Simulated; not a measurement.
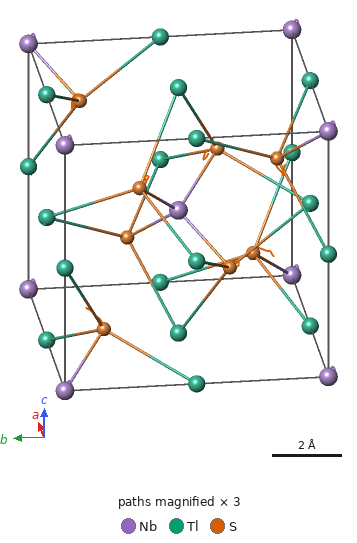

First-principles dynamics of a 16-atom cell of NbTl3S4 (set up in I-43m), 102 fs long. Lines trace each atom's path, in the colour of its element; spheres stand at the starting positions. The excursions are magnified 3 times. Seen from a free direction in the simulation cell.

Theory: DFT PBE+D3(BJ), scalar-relativistic, plane waves, PAW. Settings: plane-wave cutoff 420 eV; k-point mesh 2 × 2 × 2; Fermi-Dirac smearing 0.02 eV; Langevin thermostat (NVT); set temperature 200 K; time step 6 fs; friction 0.05 per fs.

Input
```yaml
crystal:
  lattice:
    - [7.74081924, 0.0, 0.0]
    - [0.0, 7.74081924, 0.0]
    - [0.0, 0.0, 7.74081924]
  atoms:
    - { symbol: Nb, position: [0.0, 0.0, 0.0] }
    - { symbol: Nb, position: [0.5, 0.5, 0.5] }
    - { symbol: Tl, position: [0.5, 0.0, 0.0] }
    - { symbol: Tl, position: [0.0, 0.5, 0.5] }
    - { symbol: Tl, position: [0.0, 0.5, 0.0] }
    - { symbol: Tl, position: [0.5, 0.0, 0.5] }
    - { symbol: Tl, position: [0.0, 0.0, 0.5] }
    - { symbol: Tl, position: [0.5, 0.5, 0.0] }
    - { symbol: S, position: [0.828914615, 0.171085385, 0.171085385] }
    - { symbol: S, position: [0.328914615, 0.671085385, 0.671085385] }
    - { symbol: S, position: [0.171085385, 0.828914615, 0.171085385] }
    - { symbol: S, position: [0.671085385, 0.328914615, 0.671085385] }
    - { symbol: S, position: [0.171085385, 0.171085385, 0.828914615] }
    - { symbol: S, position: [0.671085385, 0.671085385, 0.328914615] }
    - { symbol: S, position: [0.328914615, 0.328914615, 0.328914615] }
    - { symbol: S, position: [0.828914615, 0.828914615, 0.828914615] }
basis:
  ecutwfc: 420
kpoints:
  mp_grid: { grid: [2, 2, 2], shift: [0.5, 0.5, 0.5] }
hamiltonian:
  xc: pbe
  dispersion: d3bj
scf:
  occupations: { method: fermi_dirac, width: 0.02 }
  lower_state_search: "off"
  convergence: { dr2_threshold: 1.0e-07 }
output:
  forces: true
  stress: true
md:
  timestep: 6.0
  n_steps: 17
  ensemble: nvt_langevin
  temperature: 200.0
  initial_velocities: maxwell_boltzmann
  seed: 45151
  friction: 0.05
```

Launched with:
```bash
dft run input.yaml --threads 4 --pin off --max-ram 5120MiB --backend cpu --events-out ev --progress --plain --runs-dir out
```

Q: How do the atoms move?

A: In the second half of the run the atoms are, in the root-mean-square, this far from where they began (common drift taken out): S 0.14 Å, Nb 0.09 Å, Tl 0.06 Å. The run lasts only 102 fs, too short to tell vibration from diffusion. The time step of 6 fs is long for the fastest vibrations here (lightest element sulfur).

Cost: 91 s on 4 threads of Intel(R) Xeon(R) Platinum 8259CL CPU @ 2.50GHz (Skylake/Cascade Lake), on a shared host, peak memory 1.2 GiB.
